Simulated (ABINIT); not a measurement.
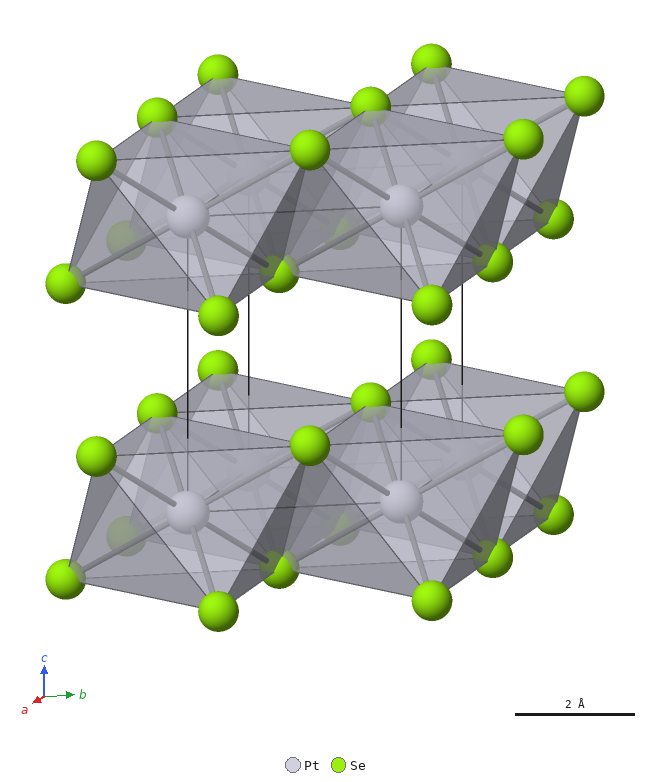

Fig. 1: The input geometry (polyhedral view of the cell of the calculation, seen slightly off an axis; polyhedra are completed across the faces of the cell). An atom can appear more than once, as a periodic image.

**PtSe2: single-point calculation**

PtSe2 (3 atoms in the cell), computed with Kohn-Sham DFT of a periodic cell, PBE, JTH PAW PBE v2.0, no spin polarisation (ABINIT 10.8.3).

The structure derives from an entry of the Crystallography Open Database. The geometry was changed: uniaxial strain of 1 %.

Input file
```
# Pseudopotentials
pp_dirpath "./"
pseudos "Pt.GGA_PBE-JTH.xml, Se.GGA_PBE-JTH.xml"

# Structure
acell 3*1.0 Angstrom
rprim
     3.7240000000     0.0000000000     0.0000000000
    -1.8620000000     3.2250786037     0.0000000000
     0.0000000000     0.0000000000     5.1126200000
ntypat 2
znucl 78 34
natom 3
typat 1 2 2
xcart
     0.0000000000     0.0000000000     0.0000000000
     3.5186700444     2.0315050969     7.2460886845
    -0.0000000004     4.0630101945     2.4153628948
chkprim 0
chksymtnons 0
tolsym 1.0e-6

# Plane-wave basis
ecut 16.0
pawecutdg 32.0
pawxcdev 0

# k points
kptopt 1
ngkpt 8 8 5
nshiftk 1
shiftk 0.0 0.0 0.0

# Exchange and correlation
ixc 11

# Bands and occupations
nband 15
occopt 3
tsmear 0.00183747

# SCF cycle
nstep 100
tolvrs 1.0e-9

# Output
iomode 3
prtwf 0
prteig 0
prtebands 0
enunit 2
prtden 1
prtvha 1
prtvclmb 1
prtpot 1
```

Command:
```bash
abinit run.abi > log 2>&1
```

Log
```
.Version 10.8.3 of ABINIT
 Symmetries : space group P-3 m 1 (#164); Bravais hP (primitive hexag.)
================================================================================
 Values of the parameters that define the memory need of the present run
     intxc =       0    ionmov =       0      iscf =      17    lmnmax =      18
     lnmax =       6     mgfft =      36  mpssoang =       3    mqgrid =    3001
     natom =       3  nloc_mem =       2    nspden =       1   nspinor =       1
    nsppol =       1      nsym =      12    n1xccc =       1    ntypat =       2
    occopt =       3   xclevel =       2
       mpw =        1277          nfft =       26244          nkpt =          40
 PAW method is used; the additional fine FFT grid is defined by:
   mgfftf=        50    nfftf =     64800
================================================================================
================================================================================

--------------------------------------------------------------------------------
------------- Echo of variables that govern the present computation ------------
--------------------------------------------------------------------------------
 -outvars: echo values of preprocessed input variables --------
            acell      1.8897261259E+00  1.8897261259E+00  1.8897261259E+00 Bohr
              amu      1.95080000E+02  7.89600000E+01
          chkprim           0
      chksymtnons           0
             ecut      1.60000000E+01 Hartree
           enunit           2
              ixc          11
         kptrlatt        8    0    0      0    8    0      0    0    5
          kptrlen      4.83072579E+01
            natom           3
            nband          15
            ngfft          27      27      36
          ngfftdg          36      36      50
             nkpt          40
            nstep         100
             nsym          12
           ntypat           2
           occopt           3
        pawecutdg      3.20000000E+01 Hartree
         pawxcdev           0
        prtebands           0
           prteig           0
           prtpot           1
         prtvclmb           1
           prtvha           1
            prtwf           0
            rprim      3.7240000000E+00  0.0000000000E+00  0.0000000000E+00
                      -1.8620000000E+00  3.2250786037E+00  0.0000000000E+00
                       0.0000000000E+00  0.0000000000E+00  5.1126200000E+00
          spgroup         164
           tolsym      1.00000000E-06
           tolvrs      1.00000000E-09
           tsmear      1.83747000E-03 Hartree
            typat      1  2  2
           useylm           1
           xangst      0.0000000000E+00  0.0000000000E+00  0.0000000000E+00
                       1.8620000000E+00  1.0750262012E+00  3.8344649991E+00
                       9.4261207053E-18  2.1500524025E+00  1.2781550009E+00
            xcart      0.0000000000E+00  0.0000000000E+00  0.0000000000E+00
                       3.5186700464E+00  2.0315050985E+00  7.2460886878E+00
                       1.7812786563E-17  4.0630101970E+00  2.4153628981E+00
             xred      0.0000000000E+00  0.0000000000E+00  0.0000000000E+00
                       6.6666666667E-01  3.3333333333E-01  7.4999999983E-01
                       3.3333333333E-01  6.6666666667E-01  2.5000000017E-01
            znucl       78.00000   34.00000

================================================================================

 chkinp: Checking input parameters for consistency.

================================================================================
== DATASET  1 ==================================================================

--- !DatasetInfo
iteration_state: {dtset: 1, }
dimensions: {natom: 3, nkpt: 40, mband: 15, nsppol: 1, nspinor: 1, nspden: 1, mpw: 1277, }
cutoff_energies: {ecut:  16.0, pawecutdg:  32.0, }
electrons: {nelect:   2.20000000E+01, charge:   0.00000000E+00, occopt:   3.00000000E+00, tsmear:   1.83747000E-03, }
meta: {optdriver: 0, ionmov: 0, optcell: 0, iscf: 17, paral_kgb: 0, }
...

 Exchange-correlation functional for the present dataset will be:
  GGA: Perdew-Burke-Ernzerhof functional - ixc=11
  J.P.Perdew, K.Burke, M.Ernzerhof, PRL 77, 3865 (1996)

 Real(R)+Recip(G) space primitive vectors, cartesian coordinates (Bohr,Bohr^-1):
 R(1)=  7.0373401  0.0000000  0.0000000  G(1)=  0.1420991  0.0820410  0.0000000
 R(2)= -3.5186700  6.0945153  0.0000000  G(2)=  0.0000000  0.1640820  0.0000000
 R(3)=  0.0000000  0.0000000  9.6614516  G(3)=  0.0000000  0.0000000  0.1035041
 Unit cell volume ucvol=  4.1437171E+02 bohr^3
 Angles (23,13,12)=  9.00000000E+01  9.00000000E+01  1.20000000E+02 degrees

 Coarse grid specifications (used for wave-functions):

 getcut: wavevector=  0.0000  0.0000  0.0000  ngfft=  27  27  36
         ecut(hartree)=     16.000   => boxcut(ratio)=   2.05384

 Fine grid specifications (used for densities):

 getcut: wavevector=  0.0000  0.0000  0.0000  ngfft=  36  36  50
         ecut(hartree)=     32.000   => boxcut(ratio)=   2.00888

--- Pseudopotential description ------------------------------------------------
- pspini: atom type   1  psp file is ./Pt.GGA_PBE-JTH.xml
 Pseudopotential format is: paw10
 basis_size (lnmax)=  6 (lmn_size= 18), orbitals=   0   0   1   1   2   2
 Spheres core radius: rc_sph= 2.51621648
 Shapefunction is SIN type: shapef(r)=[sin(pi*r/rshp)/(pi*r/rshp)]**2
 Radius for shape functions =  2.25451594
 Compensation charge density is not taken into account in XC energy/potential

- pspini: atom type   2  psp file is ./Se.GGA_PBE-JTH.xml
 Pseudopotential format is: paw10
 basis_size (lnmax)=  4 (lmn_size=  8), orbitals=   0   0   1   1
 Spheres core radius: rc_sph= 2.21132333
 Shapefunction is BESSEL type: shapef(r,l)=aa(1,l)*jl(q(1,l)*r)+aa(2,l)*jl(q(2,l)*r)
 Radius for shape functions =  2.00656599
 Compensation charge density is not taken into account in XC energy/potential

   2.07420303E+03                                ecore*ucvol(ha*bohr**3)
--------------------------------------------------------------------------------

================================================================================

--- !BeginCycle
iteration_state: {dtset: 1, }
solver: {iscf: 17, nstep: 100, nline: 4, wfoptalg: 10, }
tolerances: {tolvrs: 1.00E-09, }
...

     iter   Etot(hartree)      deltaE(h)  residm     nres2
 ETOT  1  -46.150901927173    -4.615E+01 6.542E-02 1.019E+01
 ETOT  2  -46.315612246163    -1.647E-01 1.492E-02 1.217E+01
 ETOT  3  -46.202138840332     1.135E-01 5.061E-03 8.218E-01
 ETOT  4  -46.216993232199    -1.485E-02 1.094E-03 2.039E-01
 ETOT  5  -46.217247153737    -2.539E-04 1.411E-03 2.746E-02
 ETOT  6  -46.217284261486    -3.711E-05 8.956E-04 7.616E-03
 ETOT  7  -46.217232820051     5.144E-05 5.437E-04 2.042E-03
 ETOT  8  -46.217247555767    -1.474E-05 3.344E-04 2.801E-04
 ETOT  9  -46.217247300767     2.550E-07 1.828E-04 1.145E-04
 ETOT 10  -46.217246793967     5.068E-07 1.016E-04 1.195E-05
 ETOT 11  -46.217246937751    -1.438E-07 5.497E-05 1.491E-06
 ETOT 12  -46.217246946415    -8.665E-09 2.851E-05 1.030E-06
 ETOT 13  -46.217246941525     4.891E-09 1.531E-05 3.173E-07
 ETOT 14  -46.217246941684    -1.589E-10 7.780E-06 6.535E-08
 ETOT 15  -46.217246941628     5.565E-11 4.126E-06 2.113E-08
 ETOT 16  -46.217246941551     7.714E-11 2.072E-06 1.920E-09
 ETOT 17  -46.217246941587    -3.581E-11 1.089E-06 7.066E-10

 At SCF step   17       nres2   =  7.07E-10 < tolvrs=  1.00E-09 =>converged.

 Cartesian components of stress tensor (hartree/bohr^3)
  sigma(1 1)= -2.54409738E-04  sigma(3 2)=  0.00000000E+00
  sigma(2 2)= -2.54409738E-04  sigma(3 1)=  0.00000000E+00
  sigma(3 3)= -1.80634548E-04  sigma(2 1)=  0.00000000E+00

--- !ResultsGS
iteration_state: {dtset: 1, }
comment   : Summary of ground state results
lattice_vectors:
- [  7.0373401,   0.0000000,   0.0000000, ]
- [ -3.5186700,   6.0945153,   0.0000000, ]
- [  0.0000000,   0.0000000,   9.6614516, ]
lattice_lengths: [   7.03734,    7.03734,    9.66145, ]
lattice_angles: [ 90.000,  90.000, 120.000, ] # degrees, (23, 13, 12)
lattice_volume:   4.1437171E+02
convergence: {deltae: -3.581E-11, res2:  7.066E-10, residm:  1.089E-06, diffor: null, }
etotal    :  -4.62172469E+01
entropy   :   0.00000000E+00
fermie    :   1.37276833E-01
cartesian_stress_tensor: # hartree/bohr^3
- [ -2.54409738E-04,   0.00000000E+00,   0.00000000E+00, ]
- [  0.00000000E+00,  -2.54409738E-04,   0.00000000E+00, ]
- [  0.00000000E+00,   0.00000000E+00,  -1.80634548E-04, ]
pressure_GPa:   6.7615E+00
xred      :
- [  0.0000E+00,   0.0000E+00,   0.0000E+00, Pt]
- [  6.6667E-01,   3.3333E-01,   7.5000E-01, Se]
- [  3.3333E-01,   6.6667E-01,   2.5000E-01, Se]
cartesian_forces: # hartree/bohr
- [ -0.00000000E+00,  -0.00000000E+00,  -0.00000000E+00, ]
- [ -0.00000000E+00,  -0.00000000E+00,  -1.05256834E-02, ]
- [ -0.00000000E+00,  -0.00000000E+00,   1.05256834E-02, ]
force_length_stats: {min:   0.00000000E+00, max:   1.05256834E-02, mean:   7.01712224E-03, }
...

 Integrated electronic density in atomic spheres:
 ------------------------------------------------
 Atom  Sphere_radius  Integrated_density
    1        2.51622          8.71522366
    2        2.21132          3.91920456
    3        2.21132          3.91920456

================================================================================

 ----iterations are completed or convergence reached----

 Mean square residual over all n,k,spin=   47.289E-10; max=  10.886E-07
 reduced coordinates (array xred) for    3 atoms
       0.000000000000      0.000000000000      0.000000000000
       0.666666666667      0.333333333333      0.749999999833
       0.333333333333      0.666666666667      0.250000000167
 rms dE/dt=  4.7939E-02; max dE/dt=  1.0169E-01; dE/dt below (all hartree)
    1       0.000000000000      0.000000000000      0.000000000000
    2       0.000000000000      0.000000000000      0.101693380157
    3       0.000000000000      0.000000000000     -0.101693380157

 cartesian coordinates (angstrom) at end:
    1      0.00000000000000     0.00000000000000     0.00000000000000
    2      1.86200000000000     1.07502620123333     3.83446499914820
    3      0.00000000000000     2.15005240246667     1.27815500085180

 cartesian forces (hartree/bohr) at end:
    1     -0.00000000000000    -0.00000000000000    -0.00000000000000
    2     -0.00000000000000    -0.00000000000000    -0.01052568335648
    3     -0.00000000000000    -0.00000000000000     0.01052568335648
 frms,max,avg= 4.9618547E-03 1.0525683E-02   0.000E+00  0.000E+00  0.000E+00 h/b

 cartesian forces (eV/Angstrom) at end:
    1     -0.00000000000000    -0.00000000000000    -0.00000000000000
    2     -0.00000000000000    -0.00000000000000    -0.54125240015859
    3     -0.00000000000000    -0.00000000000000     0.54125240015859
 frms,max,avg= 2.5514883E-01 5.4125240E-01   0.000E+00  0.000E+00  0.000E+00 e/A
 length scales=  1.889726125908  1.889726125908  1.889726125908 bohr
              =  1.000000000000  1.000000000000  1.000000000000 angstroms
 Fermi (or HOMO) energy (hartree) =   0.13728   Average Vxc (hartree)=  -0.38896
 Eigenvalues (hartree) for nkpt=  40  k points:
 kpt#   1, nband= 15, wtk=  0.00313, kpt=  0.0000  0.0000  0.0000 (reduced coord)
  -0.43864   -0.33857   -0.12666   -0.09947   -0.09947   -0.01077   -0.01077    0.04059
   0.09807    0.09807    0.15009    0.18922    0.18922    0.27170    0.28887
      occupation numbers for kpt#   1
   2.00000    2.00000    2.00000    2.00000    2.00000    2.00000    2.00000    2.00000
   2.00000    2.00000    0.00187    0.00000    0.00000    0.00000    0.00000
 prteigrs : prtvol=0 or 1, do not print more k-points.

 Fermi (or HOMO) energy (eV) =   3.73549   Average Vxc (eV)= -10.58425
 Eigenvalues (   eV  ) for nkpt=  40  k points:
 kpt#   1, nband= 15, wtk=  0.00313, kpt=  0.0000  0.0000  0.0000 (reduced coord)
 -11.93604   -9.21283   -3.44664   -2.70665   -2.70665   -0.29311   -0.29311    1.10451
   2.66875    2.66875    4.08415    5.14906    5.14906    7.39325    7.86045
 prteigrs : prtvol=0 or 1, do not print more k-points.

--- !EnergyTerms
iteration_state     : {dtset: 1, }
comment             : Components of total free energy in Hartree
kinetic             :  1.47703755250900E+01
hartree             :  8.26702435045863E+00
xc                  : -1.55638944667440E+01
Ewald energy        : -4.28733996576965E+01
psp_core            :  5.00565797040427E+00
local_psp           : -2.53306296597840E+01
PAW spherical_terms :  9.50784276493840E+00
internal            : -4.62170231733333E+01
'-kT*entropy'       : -1.97748104536975E-04
total_energy        : -4.62172209214378E+01
total_energy_eV     : -1.25763464970908E+03
...

--- !EnergyTermsDC
iteration_state     : {dtset: 1, }
comment             : '"Double-counting" decomposition of free energy'
band_energy         : -1.80885505875692E+00
Ewald energy        : -4.28733996576965E+01
psp_core            :  5.00565797040427E+00
xc_dc               : -1.32522401992375E+01
PAW spherical_terms :  6.71178775180462E+00
internal            : -4.62170491934821E+01
'-kT*entropy'       : -1.97748104536975E-04
total_energy_dc     : -4.62172469415866E+01
total_energy_dc_eV  : -1.25763535775340E+03
...

--- !EnergyTermsWithPAWCore
iteration_state     : {dtset: 1, }
comment             : 'Components of total free energy, including PAW core contributions'
Total energy        : -2.32739622849195E+04
Total energy DC     : -2.32739623109397E+04
Total energy (eV)   : -6.33316777209340E+05
Total energy DC (eV): -6.33316777917384E+05
...

 Cartesian components of stress tensor (hartree/bohr^3)
  sigma(1 1)= -2.54409738E-04  sigma(3 2)=  0.00000000E+00
  sigma(2 2)= -2.54409738E-04  sigma(3 1)=  0.00000000E+00
  sigma(3 3)= -1.80634548E-04  sigma(2 1)=  0.00000000E+00

-Cartesian components of stress tensor (GPa)         [Pressure=  6.7615E+00 GPa]
- sigma(1 1)= -7.48499292E+00  sigma(3 2)=  0.00000000E+00
- sigma(2 2)= -7.48499292E+00  sigma(3 1)=  0.00000000E+00
- sigma(3 3)= -5.31445189E+00  sigma(2 1)=  0.00000000E+00

== END DATASET(S) ==============================================================
================================================================================

 -outvars: echo values of variables after computation  --------
            acell      1.8897261259E+00  1.8897261259E+00  1.8897261259E+00 Bohr
           etotal     -4.6217246942E+01
            fcart     -0.0000000000E+00 -0.0000000000E+00 -0.0000000000E+00
                      -0.0000000000E+00 -0.0000000000E+00 -1.0525683356E-02
                      -0.0000000000E+00 -0.0000000000E+00  1.0525683356E-02
            rprim      3.7240000000E+00  0.0000000000E+00  0.0000000000E+00
                      -1.8620000000E+00  3.2250786037E+00  0.0000000000E+00
                       0.0000000000E+00  0.0000000000E+00  5.1126200000E+00
           strten     -2.5440973829E-04 -2.5440973834E-04 -1.8063454836E-04
                       0.0000000000E+00  0.0000000000E+00  0.0000000000E+00
           xangst      0.0000000000E+00  0.0000000000E+00  0.0000000000E+00
                       1.8620000000E+00  1.0750262012E+00  3.8344649991E+00
                       9.4261207053E-18  2.1500524025E+00  1.2781550009E+00
             xred      0.0000000000E+00  0.0000000000E+00  0.0000000000E+00
                       6.6666666667E-01  3.3333333333E-01  7.4999999983E-01
                       3.3333333333E-01  6.6666666667E-01  2.5000000017E-01
 Calculation completed.
```

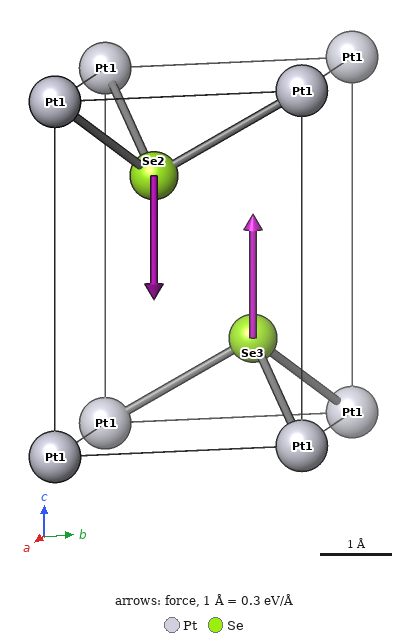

Fig. 2: Forces on the atoms as pink arrows (ball-and-stick view of the cell of the calculation, seen slightly off an axis; atoms are numbered from 1 in the order of the input). The largest act on Se2, Se3 (0.54 eV/Å). The geometry is not a stationary point of this energy.

Key numbers

- outcome: converged
- space group (tolerance 0.01 Å): P-3m1 (164)
- electrons treated: 22
- free energy: −1257.6354 eV
- Fermi energy: 3.735 eV
- gap on the k-point mesh: none (metallic)
- pressure: 6.76 GPa
- largest force (length of the vector): 0.541 eV/Å
- hardware: 1 thread of Arm Neoverse V1, 24 GiB of memory available, shared host
- wall time: 40 s
- peak memory: 0.13 GiB

Remarks

Spin–orbit coupling is left out, which matters for Pt. The cell is under a pressure of 6.8 GPa at this level, so it is not at its volume of zero pressure.
